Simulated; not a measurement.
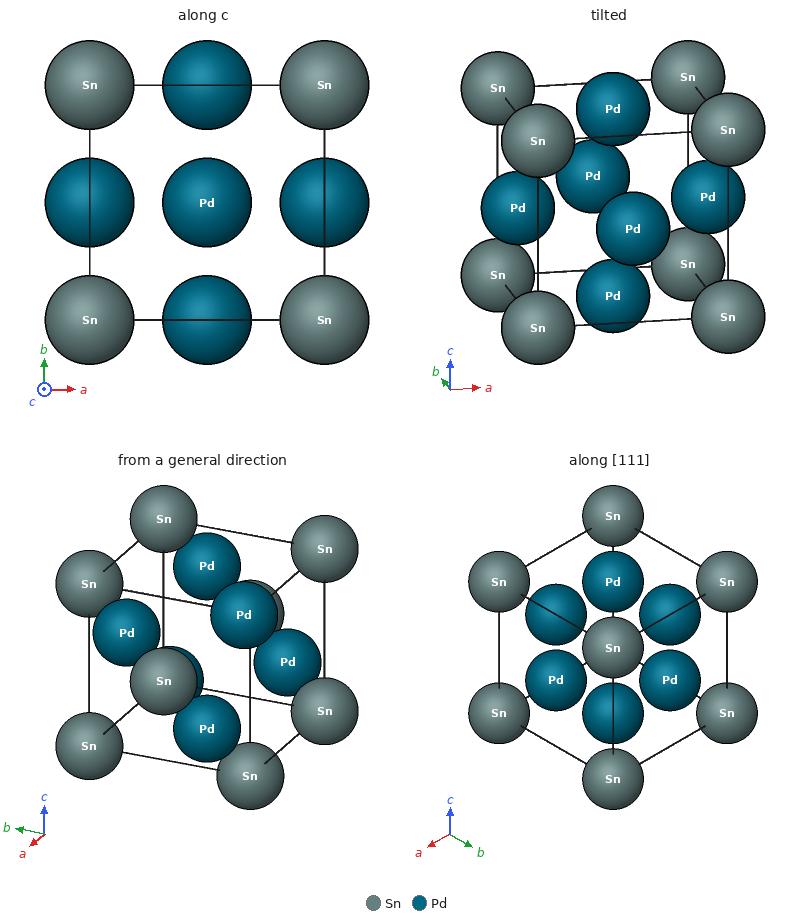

An orthographic spheres-only view of the structure, along the c axis, slightly off an axis, from a general direction and along [111]. The edges of the conventional unit cell are marked.

Lattice: a = 4.00 Å, b = 4.00 Å, c = 4.00 Å, α = 90.00°, β = 90.00°, γ = 90.00°.

> Which compound is drawn?

SnPd3. The cell holds 1 Sn, 3 Pd, counting shared atoms by their share.

> Name the space group.

Pm-3m (No. 221), with Sn on 1a and Pd on 3c.

> What structure family is shown?

Cu₃Au (L1₂) type.

The cell started as a structure as deposited in the Crystallography Open Database. This is the structure after a relaxation with DFT r2SCAN, scalar-relativistic, plane waves, PAW.

Timing: the r2SCAN cell relaxation behind this (4 atoms in its input) took 83 s of wall time on one thread (processor not recorded). The program was a development build.
